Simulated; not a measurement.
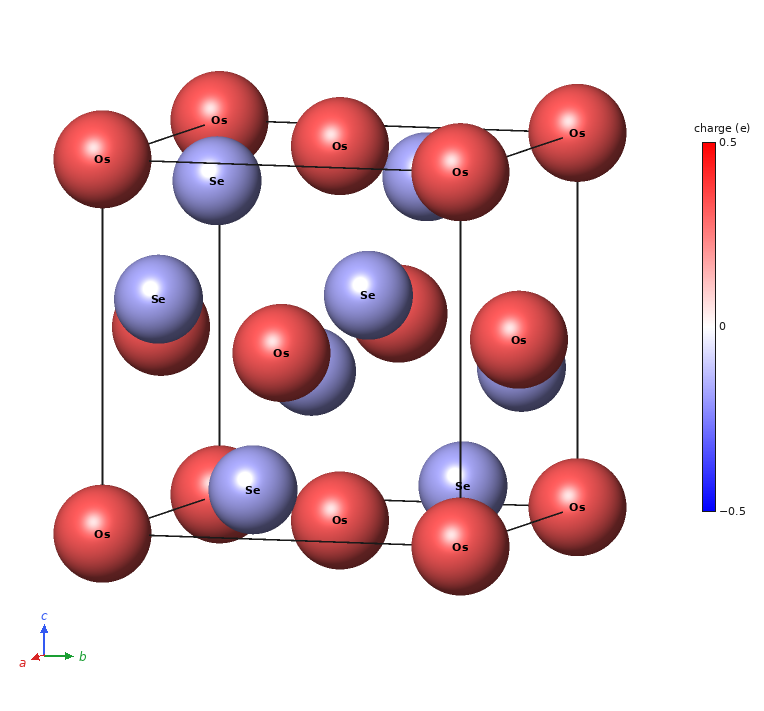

Drawn in the spheres-only manner and seen slightly off an axis. Atoms at the boundary of the simulation cell (the box) are drawn once for each face, edge or corner they touch. The atoms of this OsSe₂ cell are coloured by their Bader charge.

Calculation details: unnamed code, DFT, PAW plane waves, PBE; E_cut = 420 eV, k-grid 6×6×6, Fermi-Dirac smearing of 0.1 eV, no spin polarisation.

### Which way does the charge move?

Most positive: Os; most negative: Se. Charges: about Os +0.3 e; Se -0.2 e.

What is drawn is a structure as deposited in the Crystallography Open Database, scaled to 103.4 % of the listed volume; it hasn't been relaxed. The program was used for an electronic-structure calculation on it.

Run time: the run behind this (12 atoms in its input) took 2.1 min on one thread (processor not recorded). The program was a development build.
